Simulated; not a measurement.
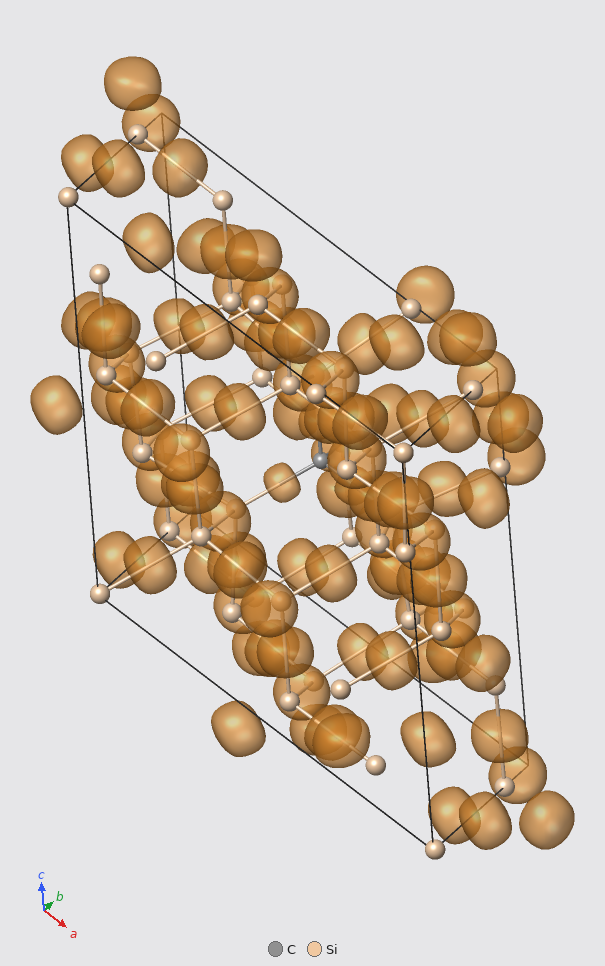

*Si31C (cell with a defect). Isosurface of the ELF at 0.85 (orange), seen slightly off an axis. Core shells and regions of very low density are left out. Sticks mark near contacts.*

These are results of DFT PBEsol, scalar-relativistic, plane waves, PAW, not measurements.

Where are the electrons localised?

Answer. At this value the surface marks out four regions between bonded C–Si atoms (shared pairs) and 60 regions between bonded Si–Si atoms (shared pairs), counted in one cell of 32 atoms. Regions shared between cells count once.

Values along some short contacts:
Si–C (2.01 Å): the ELF peaks at about 0.90 between the atoms; a covalent bond. Si–Si (2.35 Å): the ELF peaks at about 0.95 between the atoms (a covalent bond).

Timing: the PBEsol relaxation behind this (32 atoms in its input) needed 18 s (wall time) on 8 threads of Arm Neoverse V1, with a peak memory of 0.97 GiB. The host was shared with other jobs. The program was a development build.
